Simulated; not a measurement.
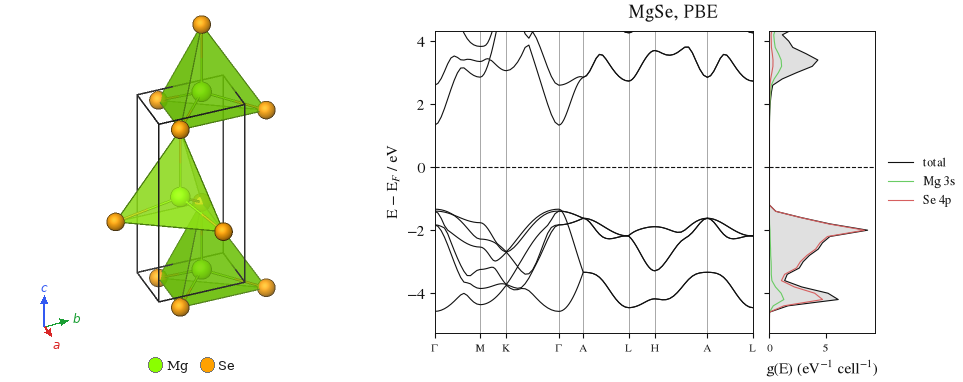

Band structure and density of states, beside the structure. Energies are counted from the Fermi level. The path runs straight from each named point to the next. The partial curves are projected on Löwdin-orthogonalised atomic shells; they sum to less than the total at higher energies, where shells without a projector contribute.

System: MgSe, space group P6_3mc, 4 atoms in the cell.

```cif
data_structure
_symmetry_space_group_name_H-M 'P 1'
_symmetry_Int_Tables_number 1
_cell_length_a 4.2215
_cell_length_b 4.2215
_cell_length_c 6.8167
_cell_angle_alpha 90.000
_cell_angle_beta 90.000
_cell_angle_gamma 120.000
_cell_volume 105.20
loop_
_atom_site_label
_atom_site_type_symbol
_atom_site_fract_x
_atom_site_fract_y
_atom_site_fract_z
_atom_site_occupancy
Mg1 Mg 0.66667 0.33333 0.49831 1
Mg2 Mg 0.33333 0.66667 0.99831 1
Se1 Se 0.66667 0.33333 0.87669 1
Se2 Se 0.33333 0.66667 0.37669 1
```

Level of theory: DFT, PBE, PAW with the program's default frozen-core files, scalar-relativistic, no spin polarisation, 7×7×4 k mesh, Fermi-Dirac smearing of 0.01 eV.

**Is there a gap? Give its size, its kind and where the band edges lie.**

A semiconductor. The gap along this path is 2.67 eV and direct: both edges lie at Γ.

**Which states form the top of the valence band?**

By projected weight, the top eV of the valence band is Se 4p almost alone.

**Where is the tallest peak in the window, and which states make it?**

The tallest peak in the window is at −2.0 eV; by projected weight it is Se 4p almost alone.

**How much do the top valence band and the lowest conduction band disperse along the path?**

The top valence band spans 1.3 eV and the lowest conduction band 2.5 eV.

Cost: a run of the calculation behind this (4 atoms in its input) took 54 s of wall time on one thread of Arm Neoverse V1. Launch command: `dft run input.yaml --threads 1 --pin off --max-ram 4096MiB --backend cpu --events-out ev --progress --plain --runs-dir out`. The host was shared, so the time is rough. The program was a development build.
